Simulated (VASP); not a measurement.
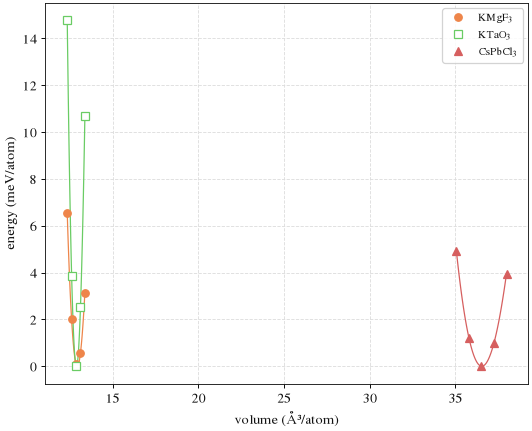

The plot gives the computed energy against volume, with one curve for each compound, for CsPbCl₃, KMgF₃ and KTaO₃ (all in space group Pm-3m (No. 221)).

Calculation (VASP 6.6.1): plane-wave DFT, no spin polarisation; energies at scaled volumes of the given cell, shape and fractions fixed, counted from the fit's minimum, third-order Birch-Murnaghan fit. Level: PBE with D3(BJ).

```json
{"setting": "occupations", "value": "Gaussian"}
{"setting": "smearing width", "value": "0.02 eV"}
{"setting": "potentials", "value": "VASP PAW PBE potentials, recommended"}
{"setting": "wave cutoff", "value": "520 eV"}
```

Settings that differ: KMgF3: k mesh 6×6×6; KTaO3: k mesh 6×6×6; CsPbCl3: k mesh 4×4×4.

Order the curves by fitted bulk modulus, smallest first.

CsPbCl₃ 24.1, KMgF₃ 71.4, KTaO₃ 195.2 GPa.

Limits of the calculation: spin-orbit coupling left out, heavy elements (CsPbCl3).

Timing: 16 timed runs behind this (PBE+D3(BJ) equation of state; inputs of 5 atoms) took 12 s to 3.7 min of wall time each (median 27 s), on 2 MPI ranks of Intel Xeon Platinum 8259CL (Skylake/Cascade Lake). Launch command: `mpirun -np 2 vasp_std > vasp.out`. The hosts were shared with other jobs, which can slow a run.
